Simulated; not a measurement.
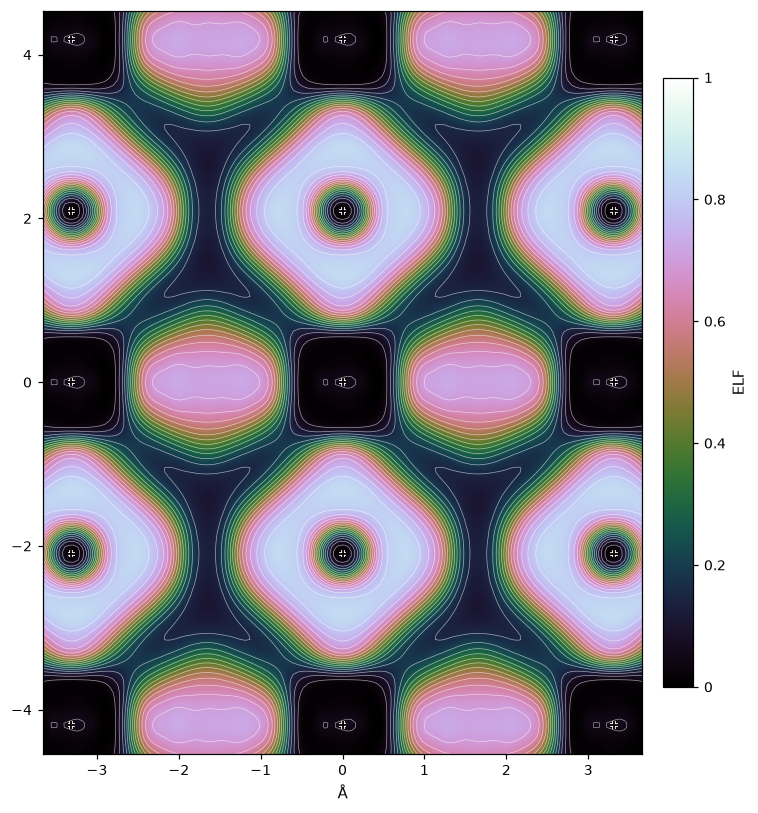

The ELF on a plane through atoms (crosses mark nuclei in the plane).

Theory: DFT PBE, scalar-relativistic, plane waves, PAW.

Candidates:
A. NiO, a = 4.22 Å, b = 4.22 Å, c = 4.22 Å, α = 90.00°, β = 90.00°, γ = 90.00°. Space group Fm-3m; spin-polarised.
B. AlN, a = 3.31 Å, b = 3.31 Å, c = 4.19 Å, α = 90.00°, β = 90.00°, γ = 120.00°. Space group P6₃/mmc; a structure from a database of computed crystals, not necessarily the ambient phase.
C. SnPd$_{3}$, a = 3.97 Å, b = 3.97 Å, c = 3.97 Å, α = 90.00°, β = 90.00°, γ = 90.00°. Space group Pm-3m; computed pressure about 9 GPa in this cell.

### Which system is this?

Candidate B: AlN on the (100) plane of the conventional cell, which holds Al and N. Al–N (2.09 Å): the ELF peaks at about 0.85 in the valence shell of N, 0.8 Å from its nucleus, and is about 0.75 at the midpoint.

Wall-clock times: PBE single point (2 runs, 4 atoms), 2 to 8.5 s each; PBE cell relaxation (2 atoms), 85 s. They ran on one thread of Arm Neoverse V1 or Arm Neoverse V2. Each time covers all that its run computed. The hosts were shared, so the times are rough. The program was a development build.
